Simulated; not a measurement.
**NaCl: 5 runs along one coordinate**

System: NaCl (Pmmm, 2 atoms in the cell).
Method: DFT LDA, scalar-relativistic, plane waves, PAW, no spin polarisation.

The 5 runs differ only in the geometry, by a strain of the cell at fixed fractional positions. Against run 3, the strain is εxx = η, εyy = −0.66 η and εzz = −0.22 η. The structure derives from a Materials Project entry.

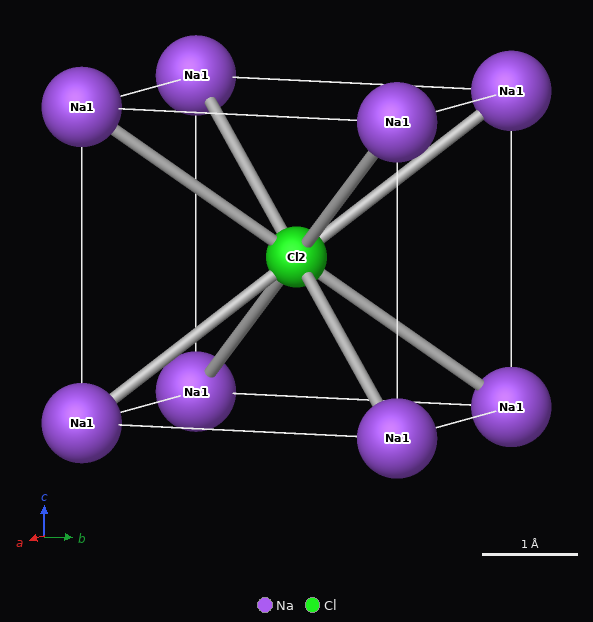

Figure 1. The structure of run 3 (ball-and-stick view of the cell of the calculation, seen slightly off an axis; atoms are numbered from 1 in the order of the input).

**Input of run 3**
```yaml
crystal:
  lattice:
    - [3.1169854648, 0.0, 0.0]
    - [0.0, 3.6224425672, 0.0]
    - [0.0, 0.0, 3.369714016]
  atoms:
    - { symbol: Na, position: [0.0, 0.0, 0.0] }
    - { symbol: Cl, position: [0.5, 0.5, 0.5] }
basis:
  ecutwfc: 340.0
kpoints:
  mp_grid: { grid: [8, 8, 8] }
hamiltonian:
  xc: lda
scf:
  occupations: { method: gaussian, width: 0.05 }
output:
  forces: true
  stress: true
  eigenvalues: true
```

Command:
```bash
dft run input.yaml --threads 1 --pin off --max-ram 2048MiB --backend cpu --events-out ev --progress --plain --runs-dir out
```

Run 2 differs from it as follows:
```diff
-    - [3.1169854648, 0.0, 0.0]
-    - [0.0, 3.6224425672, 0.0]
-    - [0.0, 0.0, 3.369714016]
+    - [2.9737726191, 0.0, 0.0]
+    - [0.0, 3.7319582727, 0.0]
+    - [0.0, 0.0, 3.4034111562]
```

**Results, with one run withheld**

```tsv
run	strain parameter η (%)	free energy per atom, from the lowest run given (meV)	pressure (GPa)	gap on the mesh (eV)
1	−9.1892	295.08	3.83	1.28
2	−4.5946	?	?	?
3	0.0000	59.31	0.71	3.10
4	4.5946	12.32	0.15	3.68
5	9.1892	0.00	0.01	3.85
```

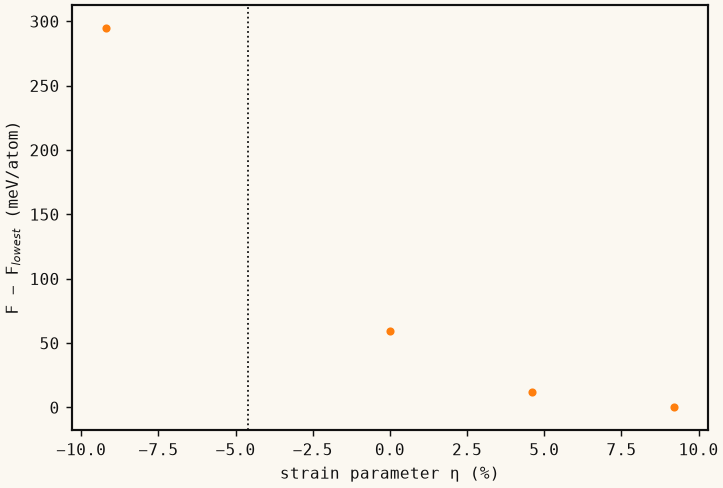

Figure 2. Free energy per atom of the runs given; the dotted line marks run 2.

Estimate the energy of run 2 from the others.

A quadratic polynomial in the coordinate, fitted to the 4 runs given, misses them by at most 2.75 meV per atom. With x = η − 1.1486, it reads F = 44.367 − 13.628 x + 1.0245 x² (meV per atom). At run 2 it gives 156.43 meV per atom, and the run itself gives 149.00. The fit has its minimum at η = 7.7996 %. The gap on the mesh goes, without turning, from 1.28 eV in run 1 to 3.85 eV in run 5; run 2 has 2.30 eV. These are gaps of this functional on this mesh, which can miss the band edges; they aren't the measured gap.

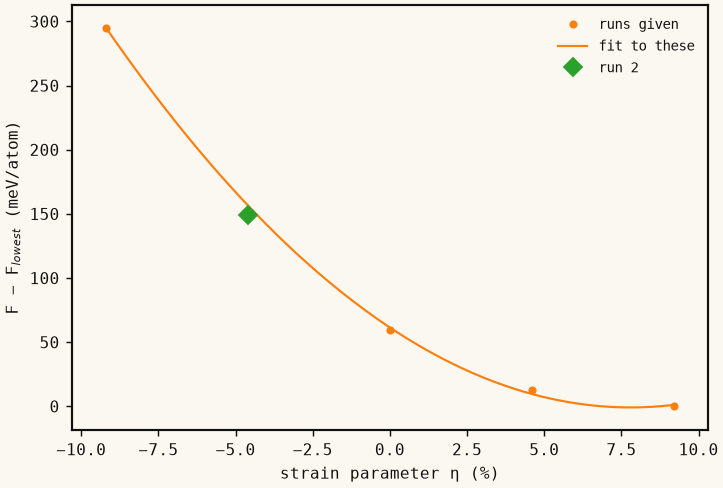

Figure 3. The fit and the withheld run.

**Output, shortened to warnings, some set-up lines, iterations and results (run 2)**
```
Warning: basis.ecutwfc = 340 eV is below the records' recommended 420 eV, and the density's cutoff is lower with it unless basis.ecutrho_ratio is high enough to keep the records' density cutoff: compare with a run at a higher cutoff
Basis set: ecut = 340 eV, 553 PW (Γ)
Symmetry: 8 space group operations
k-points: 125 of 512
Initial density: superposition of atomic densities (neutral atoms: chi_scale 0, normalization atom), corrected by the library's trained network
[...]
SCF iter   1: F=—  HF=-2513.761813 eV  |F-HF|=—  |Δ(HF+E_count)|=         —  Δρ=8.26e-3  dr2=1.75e-2  ethr=1.77e-3  ⟨swp⟩=6.5  Hψ=8850  notcnv=0
SCF iter   2: F=—  HF=-2513.751972 eV  |F-HF|=—  |Δ(HF+E_count)|=   9.84e-3  Δρ=2.67e-3  dr2=1.61e-3  ethr=1.09e-4  ⟨swp⟩=2.1  Hψ=3845  notcnv=0
SCF iter   3: F=—  HF=-2513.751436 eV  |F-HF|=—  |Δ(HF+E_count)|=   5.36e-4  Δρ=7.14e-4  dr2=8.76e-5  ethr=1.01e-5  ⟨swp⟩=2.0  Hψ=2396  notcnv=0
SCF iter   4: F=—  HF=-2513.751415 eV  |F-HF|=—  |Δ(HF+E_count)|=   2.02e-5  Δρ=1.96e-4  dr2=2.15e-5  ethr=5.48e-7  ⟨swp⟩=2.0  Hψ=2000  notcnv=0
SCF iter   5: F=—  HF=-2513.751407 eV  |F-HF|=—  |Δ(HF+E_count)|=   7.97e-6  Δρ=2.93e-5  dr2=3.57e-7  ethr=1.35e-7  ⟨swp⟩=2.0  Hψ=1853  notcnv=0
SCF iter   6: F=-2513.751407 eV  HF=-2513.751407 eV  |F-HF|=7.22e-8  |Δ(HF+E_count)|=   3.27e-8  Δρ=1.27e-5  dr2=8.77e-8  ethr=6.25e-10  ⟨swp⟩=5.0  Hψ=6552  notcnv=0
SCF 1 converged in 6 iterations: F = -2513.751407 eV  dr2 = 8.77e-8
SCF converged after 6 iterations
Free energy (F): -2513.751407 eV
Harris-Foulkes:  -2513.751407 eV  (|F-HF|=7.22e-8)
Internal energy: -2513.751407 eV  (E = F + TS)
E sigma→0 (E₀):  -2513.751407 eV
Fermi energy:    5.756753 eV
--- Per-component energies (eV) ---
  E_band       = -214.200631
  E_kinetic    = 284.076320
  E_local      = -1411.886693  (includes V_loc(G=0)·N_el)
  E_nonlocal   = 146.781361
  E_hartree    = 489.073742
  E_xc         = -145.275464
  E_vxc        = -172.679441  (∫ρ·V_xc dr)
  E_paw        = -869.955212  (= ΣΔE_a)
  E_vpaw       = -38.639076  (= ΣTr[D̂ρ^β])
  E_aug_tail   = 0.000331  (compensation charges beyond the density's cutoff)
  E_ewald      = -1006.897175
  E_core_change = 0.331382  (= ΣΔE_core)
  E_smearing   = -0.000000  (= −TS)
  E_closure    = -0.000000  (closes the sum)
  Σ components = -2513.751407   (vs F -2513.751407, Δ=0.00e0)
--- Forces (eV/Å), atoms counted from 1 ---
  atom   1  Na     0.00000000     0.00000000     0.00000000
  atom   2  Cl     0.00000000     0.00000000     0.00000000
  max |Σ_I F_I| component: 3.94e-31 eV/Å
--- Stress (GPa, compression-positive) ---
       14.927447       0.000000       0.000000
        0.000000      -8.460749       0.000000
        0.000000       0.000000      -0.888982
  P = ⅓ Tr σ = 1.8592 GPa (18.592 kbar)
```

The program warns: the cutoff is below the recommended one.

Time and hardware: 5 timed runs behind this (LDA single point; inputs of 2 atoms) needed 1.2 to 1.8 s of wall time each (median 1.8 s), on one thread of Arm Neoverse V2. The hosts were shared, so the times are rough. The program was a development build.
